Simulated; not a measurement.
Input structure:

```
CELL_PARAMETERS angstrom
4.29770 0.00000 0.00000
-2.14885 3.72192 0.00000
0.00000 0.00000 42.39082
ATOMIC_POSITIONS crystal
Ge 0.33333 0.66667 0.09540
Sb 0.33333 0.66667 0.24073
Sb 0.00000 0.00000 0.00229
Te 0.00000 0.00000 0.12865
Te 0.66667 0.33333 0.20038
Te 0.00000 0.00000 0.28905
Te 0.66667 0.33333 0.04348
Ge 0.00000 0.00000 0.42874
Sb 0.00000 0.00000 0.57407
Sb 0.66667 0.33333 0.33563
Te 0.66667 0.33333 0.46198
Te 0.33333 0.66667 0.53372
Te 0.66667 0.33333 0.62239
Te 0.33333 0.66667 0.37682
Ge 0.66667 0.33333 0.76207
Sb 0.66667 0.33333 0.90740
Sb 0.33333 0.66667 0.66896
Te 0.33333 0.66667 0.79531
Te 0.00000 0.00000 0.86705
Te 0.33333 0.66667 0.95572
Te 0.00000 0.00000 0.71015
```

**Give a crystallographic description of this input.**

The compound is GeSb$_{2}$Te$_{4}$. The atoms follow space group R3m (No. 160); the Bravais lattice is rhombohedral (trigonal R). It has 21 atoms to the cell (3 Ge, 6 Sb, 12 Te). With all contacts inside bonding distance counted, the coordination numbers are Ge 6, Sb 6 and Te 3 to 6 (mean 4.5).

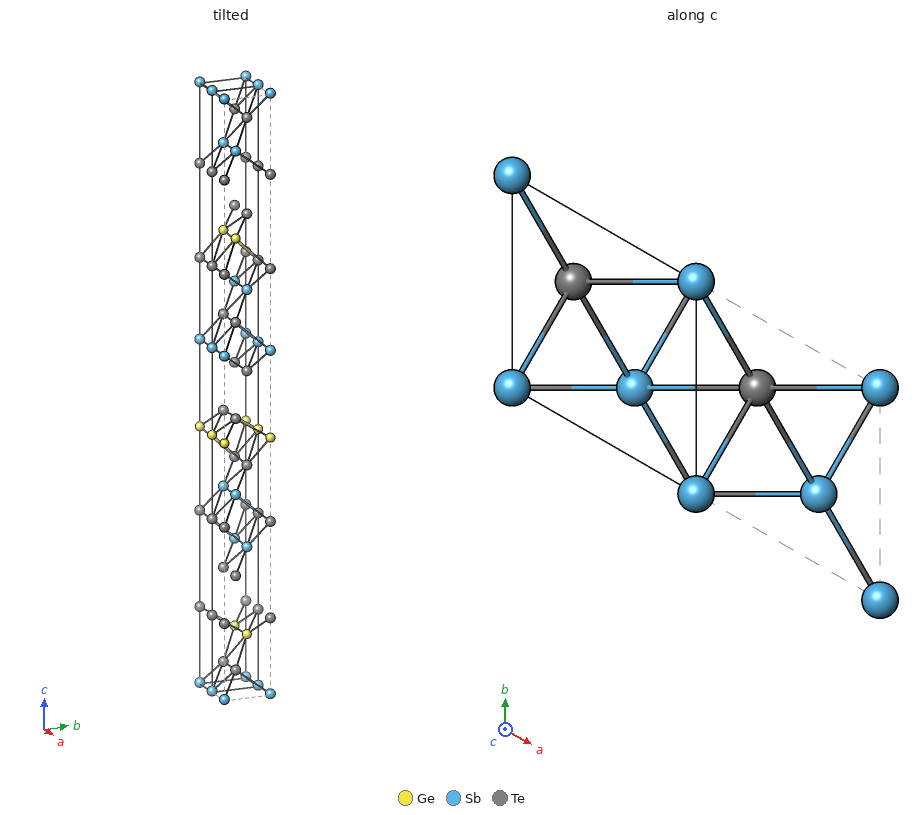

Ball-and-stick drawing of the structure, looking slightly off an axis and along the c axis. The conventional unit cell (solid box) is repeated to 2×1×1 cells. Colours: germanium yellow, antimony blue, tellurium grey.

Provenance: a structure listed in the Materials Project. Earlier steps of the study, as a rule a relaxation of our own, may have changed the cell and positions, so they can lie some per cent off the listed ones. It went into a calculation with the program.

The run behind this (7 atoms in its input, 3 SCF iterations) took 5.9 min of wall time on 4 threads of virtual AMD Turin (Zen 5), with a peak memory of 8.1 GiB. The command was `dft run input.yaml --threads 4 --pin off --max-ram 12288MiB --backend cpu --events-out ev --progress --plain --runs-dir out`. The host was shared with other jobs. The program was a development build.
